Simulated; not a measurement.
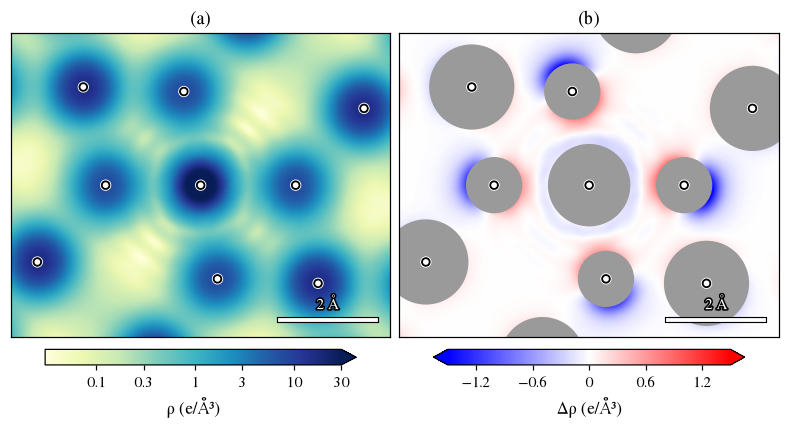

A point defect in SnO2, in a 48-site supercell (relaxed): (a) valence pseudo-density and (b) its difference from the perfect crystal, on a plane through the defect site (centre) and two of its neighbours; periodic copies of the defect may show near the edges. Circles mark nuclei; grey discs cover the cores in (b).

Host space group Imma; k mesh 1×2×2, Gaussian smearing of 0.05 eV; spin-polarised. The host cell comes from a database of computed structures, not from a measurement. Periodic copies of the defect are only 6.8 Å apart, so its states may overlap. The defect started at one place with small seeded moments; other sites and spin states weren't tried.

Computed with DFT PBE, scalar-relativistic, plane waves, PAW.

Which defect is it: Cu on a tin site, an oxygen vacancy or interstitial Li?

Answer. Cu on a tin site: the site holds an atom whose density differs from that of its host twins. Counted by group (filled d shells left out), the cell holds 3 valence electrons fewer than the perfect one, and no moment. The electron count is odd, yet no moment remains: both spins share partly filled bands (by smearing, or filled at some k-points only), which isn't shown to be the ground state.

Cost: 3 timed runs behind this (inputs of 48 atoms) took 14 s to 3.8 min of wall time each, on 4 threads of Arm Neoverse V2. Launch command: `dft run input.yaml --threads 4 --pin off --max-ram 10240MiB --backend cpu --events-out ev --progress --plain --runs-dir out`. The machines were shared with other jobs. The program was a development build.
